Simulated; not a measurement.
System: KZnF₃, space group Pm-3m (No. 221).

The given structure:
```
CELL_PARAMETERS angstrom
4.05267 0.00000 0.00000
0.00000 4.05267 0.00000
0.00000 0.00000 4.05267
ATOMIC_POSITIONS crystal
K 0.00000 0.00000 0.00000
Zn 0.50000 0.50000 0.50000
F 0.00000 0.50000 0.50000
F 0.50000 0.00000 0.50000
F 0.50000 0.50000 0.00000
```

Method: perturbation theory at the zone centre of a relaxed insulator, optical modes (intensities summed over a level), dielectric tensors and Born charges, a negative frequency is imaginary, spin-unpolarised plane waves. Level: PBEsol.

periodic directions 3; potentials PAW; wave cutoff 420 eV; k mesh 6×6×6.

Predict the infrared spectrum of the zone-centre phonons.

The strongest infrared line is at 178.2 cm⁻¹, followed by 412.0 (95 % of it) and 118.3 (42 % of it).

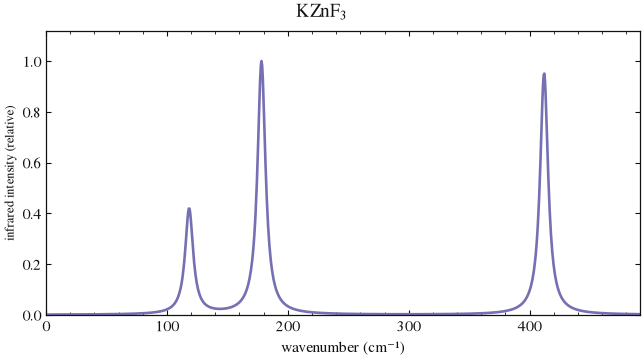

Lines are broadened by Lorentzians of 8 cm⁻¹ full width; the spectrum is scaled to its strongest line. These are zero-field (TO) frequencies; inactive modes don't show.

Timing: the PBEsol phonon run behind this took 34 s on 2 threads of AMD EPYC 7R13 (Zen 3), with a peak memory of 1 GiB. The command was `dft run input.yaml --threads 2 --pin off --max-ram 20275MiB --backend cpu --events-out ev --progress --plain --runs-dir out`. The host was shared, and the program was a development build.
